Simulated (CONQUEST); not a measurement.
## A series of single points on Ir

System: Ir (P6₃/mmc, 4 atoms in the cell).
Method: Kohn-Sham DFT of a periodic cell, PBE, PseudoDojo NC PBE, no spin polarisation (CONQUEST 1.3).

The 7 runs differ only in the geometry, by an even scaling of the cell at fixed fractional positions. The structure derives from a Materials Project entry.

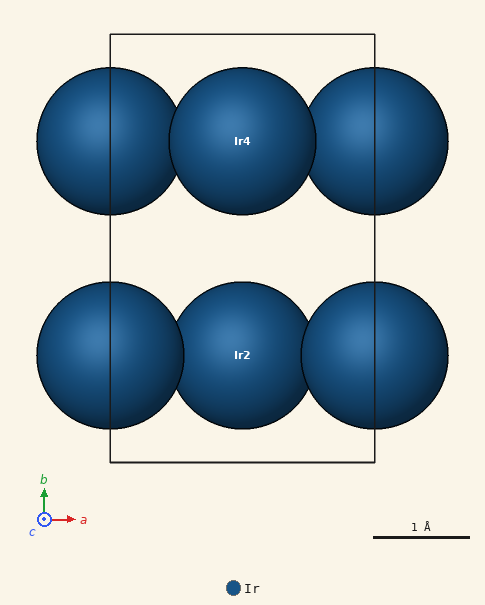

Figure 1. The structure of run 4 (spheres-only view of the cell of the calculation, along the c axis; atoms are numbered from 1 in the order of the input).

**Input of run 4**
```
IO.Title Ir
IO.Coordinates coords.dat
IO.FractionalAtomicCoords T
IO.Iprint 2
IO.Iprint_init 1
General.NumberOfSpecies 1
General.PseudopotentialType hamann
AtomMove.TypeOfRun static
AtomMove.FullStress T
Grid.PointsAlongX 32
Grid.PointsAlongY 48
Grid.PointsAlongZ 48
DM.SolutionMethod diagon
Diag.MPMesh T
Diag.GammaCentred T
Diag.MPMeshX 7
Diag.MPMeshY 5
Diag.MPMeshZ 4
Diag.kT 0.00183747
minE.SCTolerance 1e-6
SC.MaxIters 100
IO.AtomChargeOutput T
%block ChemicalSpeciesLabel
1 192.220 Ir
%endblock
```

Command:
```bash
OMP_NUM_THREADS=1 Conquest
```

Lattice vectors (Å) and fractional positions of run 4:
```
   2.751378    0.000000    0.000000
   0.000000    4.462290    0.000000
   0.000000    0.000000    4.765526
Ir  0.000000  0.250000  0.666667
Ir  0.500000  0.250000  0.166667
Ir  0.000000  0.750000  0.333333
Ir  0.500000  0.750000  0.833333
```

Run 2 has the same physical settings and fractional positions; its lattice vectors (Å) are:
```
   2.714193    0.000000    0.000000
   0.000000    4.401981    0.000000
   0.000000    0.000000    4.701119
```

**Results, with one run withheld**

| run | volume per atom (Å³) | free energy per atom, from the lowest run given (meV) | pressure (GPa) |
| --- | --- | --- | --- |
| 1 | 13.749 | 92.86 | 31.22 |
| 2 | 14.042 | ? | ? |
| 3 | 14.335 | 15.69 | 12.05 |
| 4 | 14.627 | 0.93 | 4.09 |
| 5 | 14.920 | 0.00 | −2.91 |
| 6 | 15.212 | 10.98 | −9.08 |
| 7 | 15.505 | 32.54 | −14.32 |

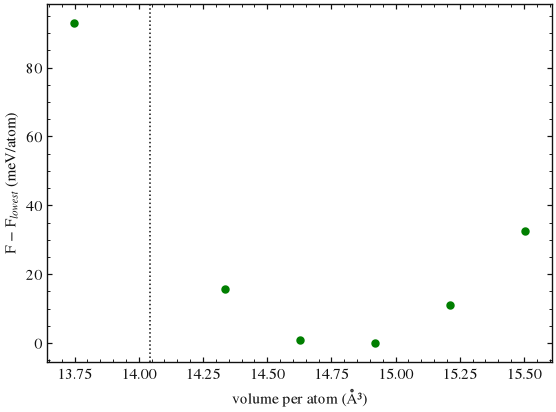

Figure 2. Free energy per atom of the runs given; the dotted line marks run 2.

What should run 2 give?

A cubic polynomial in V^(−2/3) (the Birch–Murnaghan form), fitted to the 6 runs given, misses them by at most 0.11 meV per atom. With x = V^(−2/3) − 0.16660 Å⁻², it reads F = −0.51487 + 1801.4 x + 1.3293e+06 x² + 4.4513e+06 x³ (meV per atom). At run 2 it gives 45.58 meV per atom, and the run itself gives 45.64. The slope of the fit gives a pressure −dF/dV of 20.93 GPa there, and the run prints 20.87 GPa. The two needn't agree exactly: the fit is approximate, and the printed stress carries an error of its own. The fit has its minimum at 14.796 Å³ per atom, where V d²F/dV² gives 350 GPa. Cell shape and fractional positions are held, so this is the stiffness under even scaling; the relaxed bulk modulus wasn't computed.

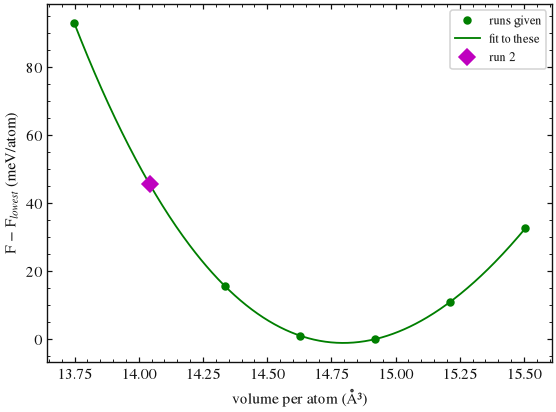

Figure 3. The fit and the withheld run.

**Some lines of the output (run 2)**
```
[...]
      Using Fermi-Dirac smearing
          Free Energy (E-TS)               :      -460.576188295600957 Ha
          DFT Total Energy                 :      -460.561513722878374 Ha
          Free Energy (E-TS)               :      -460.569272771958765 Ha
          DFT Total Energy                 :      -460.567732533699029 Ha
          Free Energy (E-TS)               :      -460.569337625922856 Ha
          DFT Total Energy                 :      -460.567772847068511 Ha
          Free Energy (E-TS)               :      -460.569359398318170 Ha
          DFT Total Energy                 :      -460.567769981471997 Ha
          Free Energy (E-TS)               :      -460.569359019130616 Ha
          DFT Total Energy                 :      -460.567769709409561 Ha
      | Free Energy as E-TS      =      -460.569359019130616 Ha
      |* DFT total energy        =      -460.567769709409561 Ha
    force: Average pressure:     20.87491862 GPa
```

Notes: Spin–orbit coupling is left out, which matters for Ir. With a small basis of atomic orbitals these values can differ much from converged plane-wave results.

Run times: 7 timed runs behind this (PBE equation of state) took 53 to 59 s of wall time each (median 58 s), on one thread of Intel Xeon Platinum 8488C (Sapphire Rapids). The hosts were shared with other jobs, which can slow a run.
